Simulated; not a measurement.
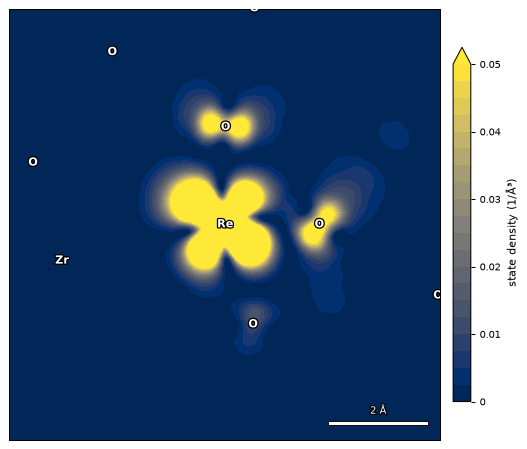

Figure. Re on a zirconium site in ZrO2 (48-site supercell, relaxed). Density of the Kohn–Sham states between −1.02 and −0.82 eV from the Fermi level (set midway between the highest filled and lowest empty level), scaled to one electron: a map on a plane through the defect site (centre) and two of its neighbours; periodic copies of the defect may show near the edges.

Host space group Pca2_1; k mesh 2×2×2, Gaussian smearing of 0.05 eV; spin-polarised. Periodic copies of the defect are only 8.9 Å apart, so its states may overlap. The defect started at one place with small seeded moments; other sites and spin states weren't tried.

Computed with an electronic-structure code, DFT PBE, scalar-relativistic, plane waves, PAW.

Core electrons are frozen (PAW), so the fields are smoothed inside the atomic spheres.

### Describe this state.

The state is localised: about 90 % of it stands above the even share that like atoms far from the site hold, and about 90 % lies on the eight atoms within 2.3 Å of the site, out of 48. The largest shares are on the Re atom at the site (55 %) and three O atoms 2.0 Å from the site (20 % together).
Shares are sums over atomic cells sized by the Bader volumes.
Projected on a minimal set of atomic orbitals, a measure other than the cells, its character is Re 5d (65 %), O 2p (25 %) and Zr 4d (10 %).
The window holds 1 spin-orbital, filled, all of one spin.
The perfect supercell's gap on this k mesh is 3.9 eV (semilocal functionals narrow gaps, and a coarse mesh can miss the band edges).

Run times: 2.7 min (state densities), 12 s (perfect supercell) and 3.3 min (neutral defect), on 4 threads of Arm Neoverse V2, on a shared host.
